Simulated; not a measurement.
**Run report: CO$_{2}$, single-point calculation (part 2 of 2)**

CO$_{2}$ (Cmce, 6 atoms in the cell); DFT, HSE06, plane waves, PAW, no spin polarisation; cutoff 420 eV, 4×4×2 k-mesh, fixed occupations. The structure derives from a Materials Project entry. The geometry comes from this level: r2scan-rvv10.

Geometry of the input (Å; fractional positions):
```
2.6429  -2.3799  0.0000
2.6429  2.3799  0.0000
0.0000  0.0000  6.4270
C  0.0000  0.0000  0.0000
C  0.5000  0.5000  0.5000
O  0.8037  0.1963  0.8929
O  0.1963  0.8037  0.1071
O  0.6963  0.3037  0.3929
O  0.3037  0.6963  0.6071
```

### Output, continued
```
--- Per-component energies (eV) ---
  E_band       = -339.213112
  E_kinetic    = 875.192932
  E_local      = -2283.737630  (includes V_loc(G=0)·N_el)
  E_nonlocal   = 245.383469
  E_hartree    = 763.938731
  E_xc         = -308.024216
  E_vxc        = -385.912881  (∫ρ·V_xc dr)
  E_exx        = -94.174821  (= α·E_x^exact, valence–valence)
  E_paw        = -812.560365  (= ΣΔE_a)
  E_vpaw       = -129.676141  (= ΣTr[D̂ρ^β])
  E_aug_tail   = 0.009809  (compensation charges beyond the density's cutoff)
  E_ewald      = -1154.327343
  E_core_change = -0.141076  (= ΣΔE_core)
  E_smearing   = -0.000000  (= −TS)
  E_closure    = 0.000000  (closes the sum)
  Σ components = -2768.440510   (vs F -2768.440510, Δ=-4.55e-13)
--- Forces (eV/Å), atoms counted from 1 ---
  atom   1  C      0.00000000    -0.00000000     0.00000000
  atom   2  C      0.00000000     0.00000000    -0.00000000
  atom   3  O     -0.00000000    -0.60231248     0.44400560
  atom   4  O      0.00000000     0.60231248    -0.44400560
  atom   5  O      0.00000000     0.60231248     0.44400560
  atom   6  O     -0.00000000    -0.60231248    -0.44400560
  max |Σ_I F_I| component: 2.17e-19 eV/Å
--- Stress (GPa, compression-positive) ---
        2.182567       0.000000       0.000000
        0.000000      -2.320985       0.000000
        0.000000       0.000000      -0.321667
  P = ⅓ Tr σ = -0.1534 GPa (-1.534 kbar)
--- Band table (eV; the first three rows and the last of 14) ---
  k-point 0: bands = ["-25.1612", "-24.9519", "-23.8134", "-23.7244", "-8.4703", "-8.4590", "-8.1238", "-7.1584", "-6.4338", "-6.3957", "-6.3407", "-6.2972", "-3.5790", "-3.5258", "-3.1686", "-3.0702", "5.9755", "6.5831", "7.2907", "7.4303", "8.5270"]
  k-point 1: bands = ["-25.0621", "-25.0621", "-23.7634", "-23.7634", "-8.6137", "-8.6137", "-7.3287", "-7.3287", "-6.5870", "-6.5870", "-6.3490", "-6.3490", "-3.3756", "-3.3756", "-3.2847", "-3.2847", "6.9830", "6.9830", "7.1754", "7.1754", "7.9532"]
  k-point 2: bands = ["-25.0704", "-24.9164", "-23.8291", "-23.7718", "-8.7105", "-8.5002", "-7.7175", "-7.4695", "-6.9077", "-6.7213", "-6.4364", "-6.4320", "-3.4595", "-3.1298", "-3.1010", "-2.9014", "6.9300", "6.9800", "7.4277", "7.6549", "8.3969"]
  k-point 13: bands = ["-24.8284", "-24.8284", "-23.8613", "-23.8613", "-8.8502", "-8.8502", "-7.7240", "-7.7240", "-7.2039", "-7.2039", "-6.9082", "-6.9082", "-3.2313", "-3.2313", "-2.7867", "-2.7867", "8.0710", "8.0710", "8.6889", "8.6889", "11.0595"]
```

### File rho_z.tsv
```
# z_ang	rho[e/angstrom^3]
# format = dft-planar-average/11
# lattice	2.642904985	-2.379875184	0.000000000
# lattice	2.642904985	2.379875184	0.000000000
# lattice	0.000000000	0.000000000	6.427027949
# sites	6
# site	6	0.000000000	0.000000000	0.000000000
# site	6	2.642904985	0.000000000	3.213513974
# site	8	2.642904985	-1.445687849	5.738470001
# site	8	2.642904985	1.445687849	0.688557948
# site	8	2.642904985	-0.934187335	2.524956026
# site	8	2.642904985	0.934187335	3.902071923
0.000000	4.220737e-1
0.142823	4.441904e-1
0.285646	5.037148e-1
0.428469	5.727916e-1
0.571291	6.131163e-1
0.714114	5.989576e-1
0.856937	5.223598e-1
0.999760	3.969575e-1
1.142583	2.621470e-1
1.285406	1.607374e-1
1.428228	1.043361e-1
1.571051	8.259438e-2
1.713874	8.971762e-2
1.856697	1.274623e-1
1.999520	2.056454e-1
2.142343	3.276211e-1
2.285165	4.638324e-1
2.427988	5.682189e-1
2.570811	6.137627e-1
2.713634	5.985809e-1
2.856457	5.395539e-1
2.999280	4.704611e-1
3.142103	4.276684e-1
3.284925	4.276684e-1
3.427748	4.704611e-1
3.570571	5.395539e-1
3.713394	5.985809e-1
3.856217	6.137627e-1
3.999040	5.682189e-1
4.141862	4.638324e-1
4.284685	3.276211e-1
4.427508	2.056454e-1
4.570331	1.274623e-1
4.713154	8.971762e-2
4.855977	8.259438e-2
4.998800	1.043361e-1
5.141622	1.607374e-1
5.284445	2.621470e-1
5.427268	3.969575e-1
5.570091	5.223598e-1
5.712914	5.989576e-1
5.855737	6.131163e-1
5.998559	5.727916e-1
6.141382	5.037148e-1
6.284205	4.441904e-1
```

### File v_z.tsv
```
# z_ang	v_es[eV]	v_tot[eV]
# format = dft-planar-average/11
# xc	hse06
# density_cutoff_ev	1680
# datasets	C=:simpson_from_first_knot:soft:fock:shift=0	O=:simpson_from_first_knot:soft:fock:shift=0
# lattice	2.642904985	-2.379875184	0.000000000
# lattice	2.642904985	2.379875184	0.000000000
# lattice	0.000000000	0.000000000	6.427027949
# sites	6
# site	6	0.000000000	0.000000000	0.000000000
# site	6	2.642904985	0.000000000	3.213513974
# site	8	2.642904985	-1.445687849	5.738470001
# site	8	2.642904985	1.445687849	0.688557948
# site	8	2.642904985	-0.934187335	2.524956026
# site	8	2.642904985	0.934187335	3.902071923
0.000000	-2.373638e0	-1.033114e1
0.142823	-2.582938e0	-1.054228e1
0.285646	-2.475751e0	-1.039935e1
0.428469	-1.863655e0	-9.692284e0
0.571291	-1.022132e0	-8.640404e0
0.714114	-8.829245e-2	-7.399357e0
0.856937	1.042045e0	-5.892152e0
0.999760	2.459561e0	-4.011693e0
1.142583	3.992450e0	-2.027227e0
1.285406	5.514247e0	-8.911083e-2
1.428228	6.470997e0	1.199443e0
1.571051	6.667637e0	1.550337e0
1.713874	6.630769e0	1.461655e0
1.856697	6.101688e0	6.817865e-1
1.999520	4.779841e0	-1.027155e0
2.142343	3.213757e0	-3.026321e0
2.285165	1.729162e0	-4.978904e0
2.427988	4.336499e-1	-6.701490e0
2.570811	-5.610359e-1	-8.032511e0
2.713634	-1.465582e0	-9.206226e0
2.856457	-2.205734e0	-1.009148e1
2.999280	-2.616008e0	-1.056435e1
3.142103	-2.447956e0	-1.040729e1
3.284925	-2.447956e0	-1.040729e1
3.427748	-2.616008e0	-1.056435e1
3.570571	-2.205734e0	-1.009148e1
3.713394	-1.465582e0	-9.206226e0
3.856217	-5.610359e-1	-8.032511e0
3.999040	4.336499e-1	-6.701490e0
4.141862	1.729162e0	-4.978904e0
4.284685	3.213757e0	-3.026321e0
4.427508	4.779841e0	-1.027155e0
4.570331	6.101688e0	6.817865e-1
4.713154	6.630769e0	1.461655e0
4.855977	6.667637e0	1.550337e0
4.998800	6.470997e0	1.199443e0
5.141622	5.514247e0	-8.911083e-2
5.284445	3.992450e0	-2.027227e0
5.427268	2.459561e0	-4.011693e0
5.570091	1.042045e0	-5.892152e0
5.712914	-8.829245e-2	-7.399357e0
5.855737	-1.022132e0	-8.640404e0
5.998559	-1.863655e0	-9.692284e0
6.141382	-2.475751e0	-1.039935e1
6.284205	-2.582938e0	-1.054228e1
```

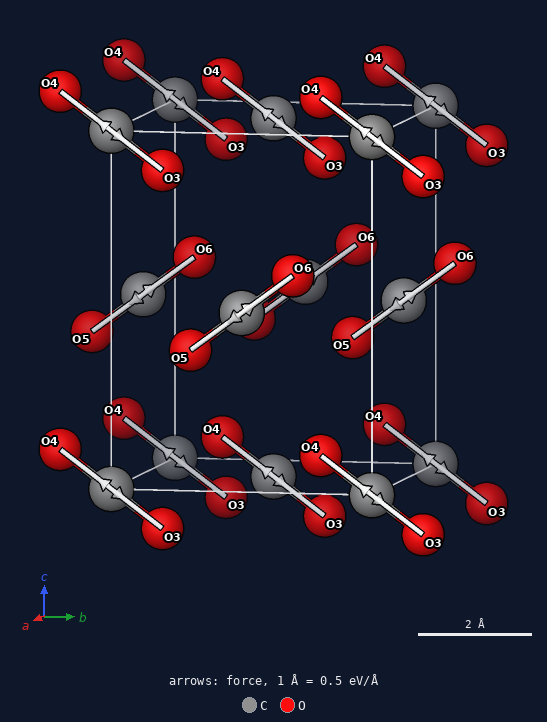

Forces on the atoms as white arrows (ball-and-stick view of the cell 2 times as large as that of the calculation, set on its symmetry axes, seen slightly off an axis; atoms are numbered from 1 in the order of the input). The largest act on all 4 O atoms (0.75 eV/Å). The geometry is not a stationary point of this energy.

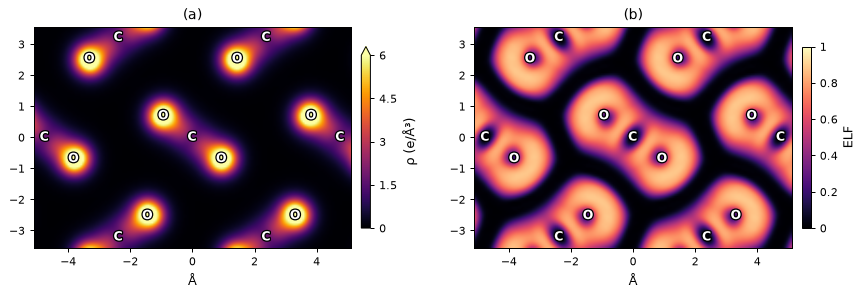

(a) valence charge density (pseudo); (b) electron localisation function on the (100) plane of the conventional cell. The plane passes through C and O nuclei. C–O (1.16 Å): the density is about 3.7 e/Å³ at the midpoint; the ELF peaks at about 0.85 between the atoms (inside overlapping PAW spheres, so only a guide); a multiple bond by its length, whose ELF region spreads away from the axis. Away from the nuclei the density in this plane falls to 0.01 e/Å³ at its lowest. The fields are those of the smooth PAW valence density.

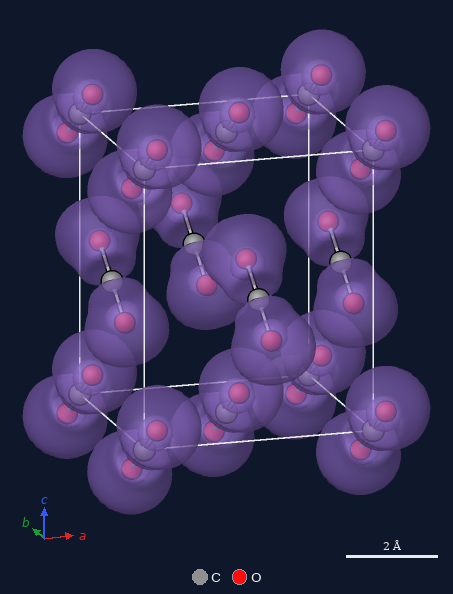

Isosurface of the electron localisation function at 0.7 (purple), seen slightly off an axis. Core shells and regions of very low density are left out. Sticks mark near contacts. The outline is the cell set on symmetry axes. Values along some short contacts: C–O (1.16 Å): the ELF peaks at about 0.85 between the atoms (inside overlapping PAW spheres, so only a guide); a multiple bond by its length, whose ELF region spreads away from the axis.

### Results in brief

```json
{"quantity": "outcome", "value": "converged"}
{"quantity": "space group (tolerance 0.01 Å)", "value": "Cmce (64)"}
{"quantity": "electrons treated", "value": "32"}
{"quantity": "free energy", "value": "−2768.4405 eV"}
{"quantity": "Fermi energy", "value": "−2.462 eV"}
{"quantity": "gap on the k-point mesh", "value": "8.44 eV"}
{"quantity": "pressure", "value": "−0.15 GPa"}
{"quantity": "largest force (length of the vector)", "value": "0.748 eV/Å"}
{"quantity": "wall time", "value": "16 s (CPU time 54 s)"}
{"quantity": "peak memory", "value": "0.88 GiB"}
```

### Notes

Warnings of the run: the exchange loop's threshold is looser than advised for the stress; the SCF threshold is looser than advised for the printed stress.
